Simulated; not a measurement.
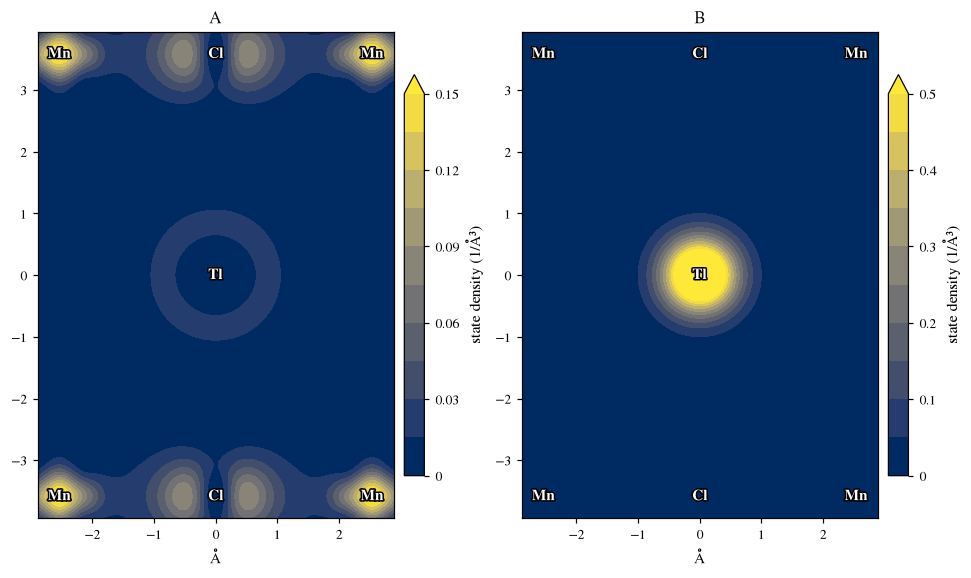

MnTlCl3: densities of the states in two energy windows, on the (11̄0) plane of the conventional cell.

Space group Pm-3m; spin-polarised. Net moment 5.0 μB in the 5-atom cell of the calculation; not all magnetic orders were tried. Spin-orbit coupling, left out here, splits and shifts the levels of such heavy elements, by tenths of an eV up to several eV. The cell comes from a database of computed structures, not from a measurement.

The calculation used an electronic-structure code, DFT PBE, scalar-relativistic, plane waves, PAW.

The plotted fields are those of the smooth pseudo-waves, so they aren't physical inside the PAW spheres.

Q: Match the panels to the energy ranges (zero at the valence-band maximum): −11.07 to −10.97 eV and −6.6 to −4.4 eV.

A: Panel A: −6.6 to −4.4 eV, the lower third of the upper valence band, mainly Cl 3p (60 %), Tl 6s (20 %) and Mn 3d (10 %).
Panel B: −11.07 to −10.97 eV, a separate group of bands, mainly Tl 5d (over 95 %).
The characters are Löwdin shares on a minimal set of atomic orbitals.

Time and hardware: of two timed runs behind this (inputs of 5 atoms), the shorter needed 10 s of wall time and the longer 35 s, on 2 threads of Arm Neoverse N1. The hosts were shared, so the times are rough. The program was a development build.
